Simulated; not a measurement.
System: YScO₃, space group P6_3/mmc (No. 194).

Input of the run:
```
crystal:
  lattice:
    - [3.5472547737, 0.0, 0.0]
    - [-1.7736273868, 3.0720127477, 0.0]
    - [0.0, 0.0, 12.1884493313]
  atoms:
    - { symbol: "Y", position: [0.0, 0.0, 0.5] }
    - { symbol: "Y", position: [0.0, 0.0, 0.0] }
    - { symbol: Sc, position: [0.6666666667, 0.3333333333, 0.75] }
    - { symbol: Sc, position: [0.3333333333, 0.6666666667, 0.25] }
    - { symbol: O, position: [0.6666666667, 0.3333333333, 0.5821381196] }
    - { symbol: O, position: [0.6666666667, 0.3333333333, 0.9178618804] }
    - { symbol: O, position: [0.0, 0.0, 0.75] }
    - { symbol: O, position: [0.0, 0.0, 0.25] }
    - { symbol: O, position: [0.3333333333, 0.6666666667, 0.4178618804] }
    - { symbol: O, position: [0.3333333333, 0.6666666667, 0.0821381196] }
kpoints:
  mp_grid: { grid: [6, 6, 2] }
hamiltonian:
  xc: pbesol
scf:
  occupations: { method: fixed }
phonons:
  method: dfpt
  dielectric: true
  qpoints: [[0, 0, 0]]
  rigid_motions: translations
```

Run as:
```bash
dft run input.yaml --threads 4 --pin off --max-ram 6451MiB --backend cpu --events-out ev --progress --plain --runs-dir out
```

Calculation: perturbation theory at the zone centre of a relaxed insulator, optical modes (intensities summed over a level), dielectric tensors and Born charges, a negative frequency is imaginary, spin-unpolarised plane waves. Level: PBEsol.

- periodic directions: 3
- potentials: PAW
- wave cutoff: 420 eV
- k mesh: 6×6×2

Predict the infrared spectrum of the zone-centre phonons.

The strongest infrared line is at 308.6 cm⁻¹, followed by 498.6 (49 % of it), 383.9 (46 % of it) and 446.5 (22 % of it).

| frequency (cm⁻¹) | degeneracy | infrared ((debye/Å)²/amu) |
| --- | --- | --- |
| 89.6 | 2 | 0 |
| 111.7 | 2 | 0 |
| 112.8 | 1 | 21.8 |
| 133.4 | 2 | 0.008 |
| 154.8 | 1 | 0 |
| 165.8 | 1 | 0 |
| 308.6 | 2 | 98.6 |
| 315.7 | 2 | 0 |
| 383.9 | 1 | 45.2 |
| 396.8 | 2 | 0 |
| 405.6 | 2 | 0 |
| 405.9 | 1 | 0 |
| 446.5 | 1 | 21.9 |
| 498.6 | 2 | 48.2 |
| 500.1 | 2 | 0 |
| 626.2 | 1 | 0 |
| 629.6 | 1 | 0 |
| 683.1 | 1 | 0 |

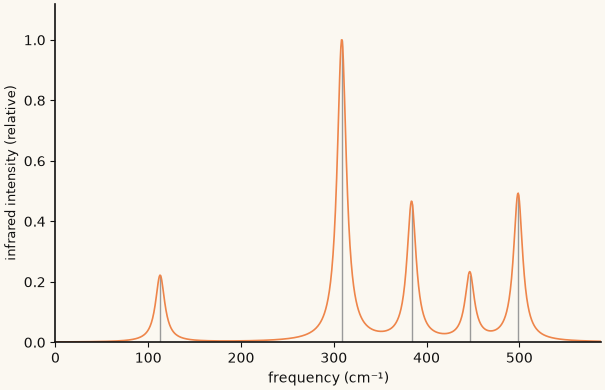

Lines are broadened by Lorentzians of 12 cm⁻¹ full width; the spectrum is scaled to its strongest line. These are zero-field (TO) frequencies; inactive modes don't show.

The PBEsol phonon run behind this needed 2.4 min on 4 threads of Intel Xeon at 2.5 GHz (Skylake/Cascade Lake), with a peak memory of 1.2 GiB. The host was shared with other jobs. The program was a development build.
